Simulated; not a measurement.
# AlRu: a failed or faulty run and its cure

System: AlRu (4 atoms in the cell, total charge −4).
Method of the first run: DFT, PBE, plane waves, PAW, PAW set soft_1, no spin polarisation.

The structure derives from an entry of the Crystallography Open Database. Some settings of this run were made unusual or wrong on purpose. Text and figures count atoms from 1; the logs count them from 0 in places.

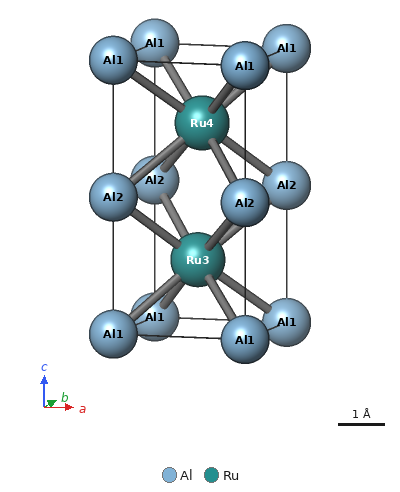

Fig. 1: The input geometry (ball-and-stick view of the cell of the calculation, seen slightly off an axis; atoms are numbered from 1 in the order of the input). An atom can appear more than once, as a periodic image.

**The input, the first run**
```yaml
crystal:
  lattice:
    - [3.0038895946, 0.0, 0.0]
    - [0.0, 3.0038895946, 0.0]
    - [0.0, 0.0, 6.0077791893]
  atoms:
    - { symbol: Al, position: [0.0, 0.0, 0.0] }
    - { symbol: Al, position: [0.0, 0.0, 0.5] }
    - { symbol: Ru, position: [0.4838209766, 0.5, 0.25] }
    - { symbol: Ru, position: [0.5161790234, 0.5, 0.75] }
basis:
  ecutwfc: 420
kpoints:
  mp_grid: { grid: [14, 14, 8] }
hamiltonian:
  xc: pbe
  pseudopotentials: { kind: paw, paw: { folder: soft_1 } }
scf:
  occupations: { method: gaussian, width: 0.15 }
  max_iter: 100
output:
  forces: true
  eigenvalues: true
  stress: true
total_charge: -4
```

Command:
```bash
dft run input.yaml --threads 2 --pin off --max-ram 4096MiB --backend cpu --events-out ev --progress --plain --runs-dir out
```

Hardware: 2 threads of AMD EPYC (Zen 5), 32 GiB of memory available, shared host.

**Output, shortened to warnings, some set-up lines, iterations and results (the first run)**
```
Basis set: ecut = 420 eV, 1013 PW (Γ), exchange–correlation on 48×48×90 points (8 copies of the dense FFT grid, shifted against one another)
Symmetry: 8 space group operations
k-points: 320 of 1568
Initial density: superposition of atomic densities (chi_scale 0.1, normalization cell, long waves kept (reshape's long-wave potential 0.00 eV rms))
[...]
SCF iter   1: F=—  HF=-12827.490685 eV  |F-HF|=—  |Δ(HF+E_count)|=         —  Δρ=5.77e-1  dr2=2.59e2  ethr=3.10e-3  ⟨swp⟩=6.0  Hψ=39028  notcnv=0
SCF iter   2: F=—  HF=-12763.584299 eV  |F-HF|=—  |Δ(HF+E_count)|=    6.39e1  Δρ=6.66e-2  dr2=3.20e0  ethr=3.10e-3  ⟨swp⟩=4.5  Hψ=25825  notcnv=0  defer=124
SCF iter   3: F=—  HF=-12764.429521 eV  |F-HF|=—  |Δ(HF+E_count)|=   8.45e-1  Δρ=1.99e-2  dr2=1.34e-1  ethr=3.10e-3  ⟨swp⟩=2.7  Hψ=19465  notcnv=0  defer=46
SCF iter   4: F=—  HF=-12765.042886 eV  |F-HF|=—  |Δ(HF+E_count)|=   6.13e-1  Δρ=1.02e-2  dr2=6.13e-2  ethr=3.18e-4  ⟨swp⟩=2.1  Hψ=17261  notcnv=0  defer=49
SCF iter   5: F=—  HF=-12765.040224 eV  |F-HF|=—  |Δ(HF+E_count)|=   2.66e-3  Δρ=2.85e-3  dr2=4.17e-3  ethr=1.46e-4  ⟨swp⟩=2.1  Hψ=11533  notcnv=0  defer=49
SCF iter   6: F=—  HF=-12765.039138 eV  |F-HF|=—  |Δ(HF+E_count)|=   1.09e-3  Δρ=4.17e-4  dr2=1.10e-4  ethr=9.92e-6  ⟨swp⟩=2.0  Hψ=11915  notcnv=0  defer=49
SCF iter   7: F=—  HF=-12765.039088 eV  |F-HF|=—  |Δ(HF+E_count)|=   4.98e-5  Δρ=6.67e-5  dr2=2.29e-6  ethr=2.63e-7  ⟨swp⟩=2.3  Hψ=11936  notcnv=0  defer=49
SCF iter   8: F=—  HF=-12765.039083 eV  |F-HF|=—  |Δ(HF+E_count)|=   5.01e-6  Δρ=1.21e-5  dr2=5.15e-8  ethr=2.38e-10  ⟨swp⟩=5.9  Hψ=44683  notcnv=0
SCF iter   9: F=-12765.039083 eV  HF=-12765.039083 eV  |F-HF|=2.03e-9  |Δ(HF+E_count)|=   9.60e-9  Δρ=2.66e-6  dr2=2.77e-9  ethr=1.23e-10  ⟨swp⟩=2.0  Hψ=27874  notcnv=0
SCF 1 converged in 9 iterations: F = -12765.039083 eV  dr2 = 2.77e-9
SCF converged after 9 iterations
Free energy (F): -12765.039083 eV
Harris-Foulkes:  -12765.039083 eV  (|F-HF|=2.03e-9)
Internal energy: -12764.994631 eV  (E = F + TS)
E sigma→0 (E₀):  -12765.016857 eV
Entropy (-TS):   -0.044452 eV (-11.113 meV/atom)
Fermi energy:    18.907116 eV
--- Per-component energies (eV) ---
  E_band       = -156.890828
  E_kinetic    = 1068.302240
  E_local      = -3684.821086  (includes V_loc(G=0)·N_el)
  E_nonlocal   = 884.783693
  E_hartree    = 1367.670909
  E_xc         = -465.153682
  E_vxc        = -553.296748  (∫ρ·V_xc dr)
  E_paw        = -7962.495511  (= ΣΔE_a)
  E_vpaw       = -607.198831  (= ΣTr[D̂ρ^β])
  E_aug_tail   = 0.001355  (compensation charges beyond the density's cutoff)
  E_ewald      = -3973.282549
  E_smearing   = -0.044452  (= −TS)
  E_closure    = 0.000000  (closes the sum)
  E_deformation_potential = -98.390969  (in the stress; not in F)
  Σ components = -12765.039083   (vs F -12765.039083, Δ=0.00e0)
--- Forces (eV/Å), atoms counted from 1 ---
  atom   1  Al     0.00000000    -0.00000000     0.00000000
  atom   2  Al     0.00000000    -0.00000000    -0.00000000
  atom   3  Ru     0.12485460     0.00000000     0.00000000
  atom   4  Ru    -0.12485460     0.00000000     0.00000000
  max |Σ_I F_I| component: 3.94e-31 eV/Å
--- Stress (GPa, compression-positive) ---
      -38.739527       0.000000       0.000000
        0.000000     -38.822528       0.000000
        0.000000       0.000000     -38.278031
  P = ⅓ Tr σ = -38.6134 GPa (-386.134 kbar)
```

Q: What went wrong, and how is the input to be mended?

A: A setting was made wrong on purpose: a charge that the system can't hold (`total_charge`). So large a charge makes the cell unphysical, and its energy depends on the uniform background. The run converged all the same; its numbers are those of the faulty input and shouldn't be used. The cell is charged and computed with a neutralising background, so its energy and pressure depend on the cell and aren't those of a real crystal.

A run of the same system that converges differs from this input as follows (lines with − go, lines with + come):
```diff
-  max_iter: 100
-total_charge: -4
```

**Output, shortened to warnings, some set-up lines, iterations and results (the second run)**
```
Basis set: ecut = 420 eV, 1013 PW (Γ), exchange–correlation on 48×48×90 points (8 copies of the dense FFT grid, shifted against one another)
Symmetry: 8 space group operations
k-points: 320 of 1568
Initial density: superposition of atomic densities (chi_scale 0.1, normalization cell, long waves kept (reshape's long-wave potential 0.00 eV rms))
[...]
SCF iter   1: F=—  HF=-12836.787590 eV  |F-HF|=—  |Δ(HF+E_count)|=         —  Δρ=1.09e-1  dr2=7.80e0  ethr=3.10e-3  ⟨swp⟩=5.4  Hψ=30398  notcnv=0
SCF iter   2: F=—  HF=-12835.271183 eV  |F-HF|=—  |Δ(HF+E_count)|=    1.52e0  Δρ=4.44e-2  dr2=1.13e0  ethr=3.10e-3  ⟨swp⟩=2.5  Hψ=16044  notcnv=0  defer=46
SCF iter   3: F=—  HF=-12835.023914 eV  |F-HF|=—  |Δ(HF+E_count)|=   2.47e-1  Δρ=9.74e-3  dr2=2.83e-2  ethr=2.97e-3  ⟨swp⟩=2.0  Hψ=11330  notcnv=0  defer=46
SCF iter   4: F=—  HF=-12835.019667 eV  |F-HF|=—  |Δ(HF+E_count)|=   4.25e-3  Δρ=1.78e-3  dr2=1.68e-3  ethr=7.44e-5  ⟨swp⟩=2.1  Hψ=12673  notcnv=0  defer=46
SCF iter   5: F=—  HF=-12835.018995 eV  |F-HF|=—  |Δ(HF+E_count)|=   6.72e-4  Δρ=5.50e-4  dr2=2.14e-4  ethr=4.41e-6  ⟨swp⟩=2.3  Hψ=11972  notcnv=0  defer=46
SCF iter   6: F=—  HF=-12835.018944 eV  |F-HF|=—  |Δ(HF+E_count)|=   5.18e-5  Δρ=5.57e-5  dr2=1.99e-6  ethr=5.62e-7  ⟨swp⟩=2.2  Hψ=10882  notcnv=0  defer=46
SCF iter   7: F=—  HF=-12835.018959 eV  |F-HF|=—  |Δ(HF+E_count)|=   1.58e-5  Δρ=1.18e-5  dr2=1.08e-7  ethr=2.63e-10  ⟨swp⟩=6.1  Hψ=34029  notcnv=0
SCF iter   8: F=-12835.018959 eV  HF=-12835.018959 eV  |F-HF|=2.02e-10  |Δ(HF+E_count)|=   1.69e-8  Δρ=1.44e-6  dr2=7.77e-10  ethr=2.63e-10  ⟨swp⟩=4.0  Hψ=22522  notcnv=0
SCF 1 converged in 8 iterations: F = -12835.018959 eV  dr2 = 7.77e-10
SCF converged after 8 iterations
Free energy (F): -12835.018959 eV
Harris-Foulkes:  -12835.018959 eV  (|F-HF|=2.02e-10)
Internal energy: -12834.977764 eV  (E = F + TS)
E sigma→0 (E₀):  -12834.998362 eV
Entropy (-TS):   -0.041196 eV (-10.299 meV/atom)
Fermi energy:    15.772140 eV
--- Per-component energies (eV) ---
  E_band       = -251.853800
  E_kinetic    = 975.089147
  E_local      = -3646.544147  (includes V_loc(G=0)·N_el)
  E_nonlocal   = 850.624878
  E_hartree    = 1322.814350
  E_xc         = -418.354872
  E_vxc        = -492.181144  (∫ρ·V_xc dr)
  E_paw        = -7945.325893  (= ΣΔE_a)
  E_vpaw       = -584.472160  (= ΣTr[D̂ρ^β])
  E_aug_tail   = 0.001322  (compensation charges beyond the density's cutoff)
  E_ewald      = -3973.282549
  E_smearing   = -0.041196  (= −TS)
  E_closure    = -0.000000  (closes the sum)
  Σ components = -12835.018959   (vs F -12835.018959, Δ=0.00e0)
--- Forces (eV/Å), atoms counted from 1 ---
  atom   1  Al     0.00000000     0.00000000     0.00000000
  atom   2  Al     0.00000000     0.00000000     0.00000000
  atom   3  Ru     0.43631332     0.00000000     0.00000000
  atom   4  Ru    -0.43631332     0.00000000     0.00000000
  max |Σ_I F_I| component: 5.55e-17 eV/Å
--- Stress (GPa, compression-positive) ---
        0.232975       0.000000       0.000000
        0.000000       0.329017       0.000000
        0.000000       0.000000       0.121568
  P = ⅓ Tr σ = 0.2279 GPa (2.279 kbar)
```

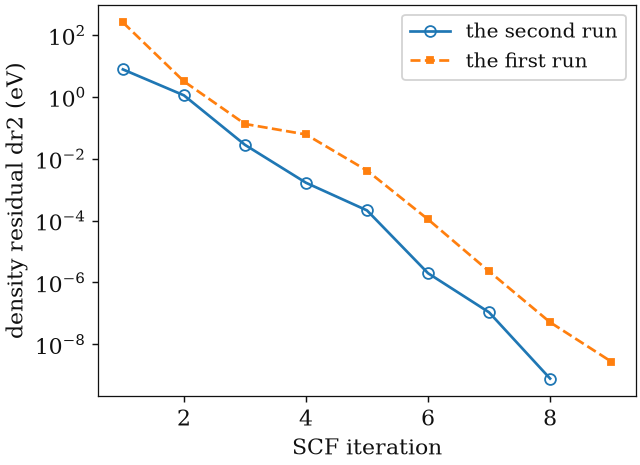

Fig. 2: Convergence of the two runs: density residual dr2 against the SCF iteration. The second run takes 8 iterations in all, and the first run takes 9.

**The two runs side by side**

| quantity | the first run | the second run |
| --- | --- | --- |
| outcome | converged | converged |
| free energy per atom (eV) | −3191.2598 | −3208.7547 |
| energy per atom, smearing taken to zero (eV) | −3191.2542 | −3208.7496 |
| gap on the mesh (eV) | 0.00 | 0.00 |
| pressure (GPa) | −38.61 | 0.23 |
| largest force (eV/Å) | 0.125 | 0.436 |
| SCF iterations | 9 | 8 |
| irreducible k-points | 320 | 320 |
| plane waves at Γ | 1013 | 1013 |
| wall time (shared host) | 5.4 s | 3.5 s |

The total energies belong to different systems, so their difference says nothing on which is more stable or more accurate. The pressure goes from −38.61 to 0.23 GPa. The largest force goes from 0.125 to 0.436 eV/Å. A charged cell is computed with a uniform neutralising background, so its energy and pressure depend on the cell and aren't those of a real crystal. The SCF takes 8 iterations against 9. On the same kind of shared host the second run took about 0.64 times as long.
